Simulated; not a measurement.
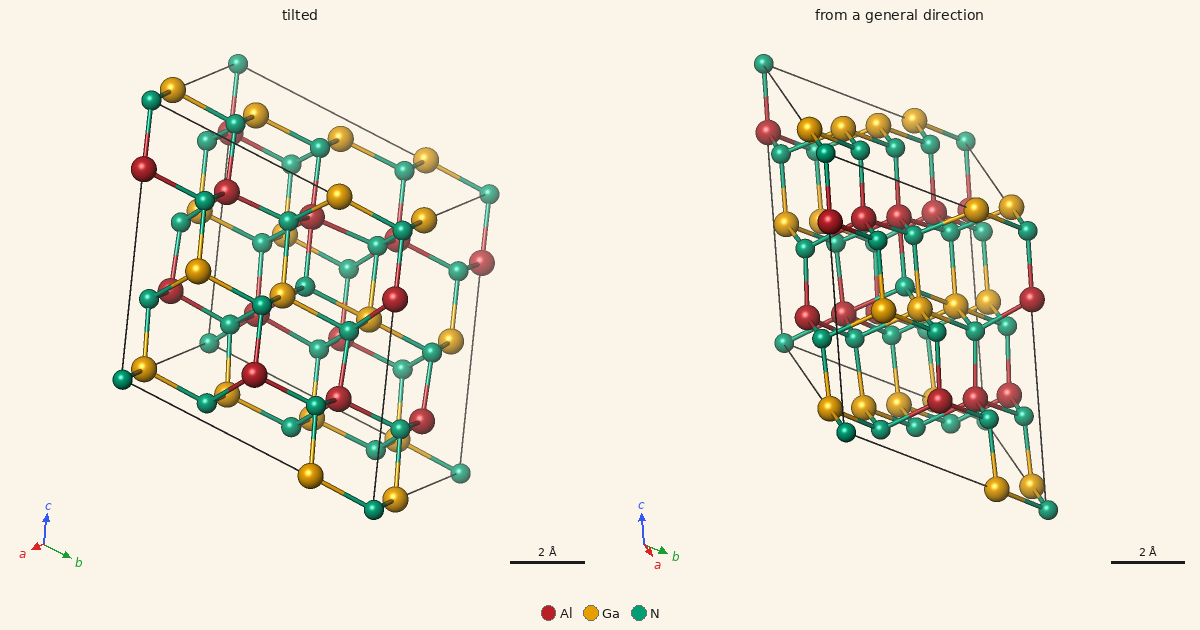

We look at a ball-and-stick model of the crystal slightly off an axis and from a general direction. Thin lines show the supercell, with boundary atoms drawn in all their periodic places. The host is AlGaN2, in a cell of 32 sites, and the cell is neutral.

**What kind of defect was put in?**

An interstitial nitrogen atom. It is bonded to two Al and two Ga in a tetrahedral arrangement (about 1.9 Å to Al, 2.0 Å to Ga).

Setup: unnamed code, DFT PBE, scalar-relativistic, plane waves, PAW; a 420 eV plane-wave basis, Brillouin-zone sampling on a 2×2×2 mesh, Gaussian smearing of 0.01 eV, collinear spins.

**Does the defect carry a magnetic moment?**

Yes, a net moment of 3.0 μB per cell in this solution.

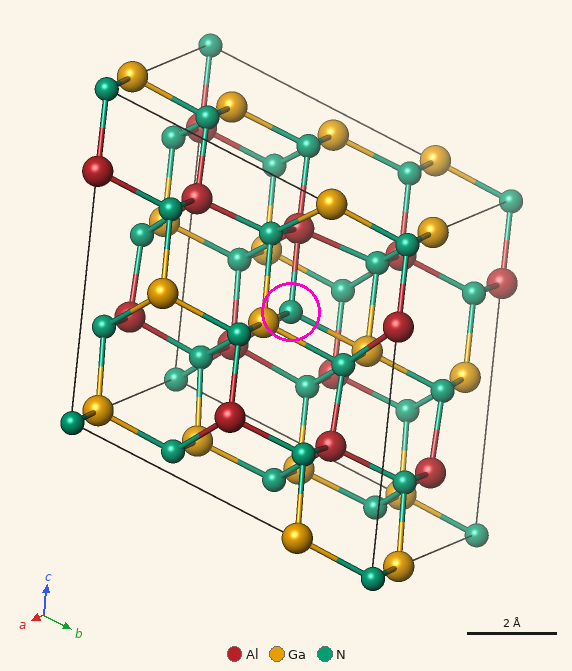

The same cell with a ring at the defect's site.

The atoms were relaxed in the host's cell with the program, DFT PBE, scalar-relativistic, plane waves, PAW.

Cost: the PBE relaxation behind this (33 atoms in its input) took 69 s (wall time) on 4 threads of Intel Xeon Platinum 8488C (Sapphire Rapids), with a peak memory of 1.4 GiB. The machine was shared, so the time is rough. The program was a development build.
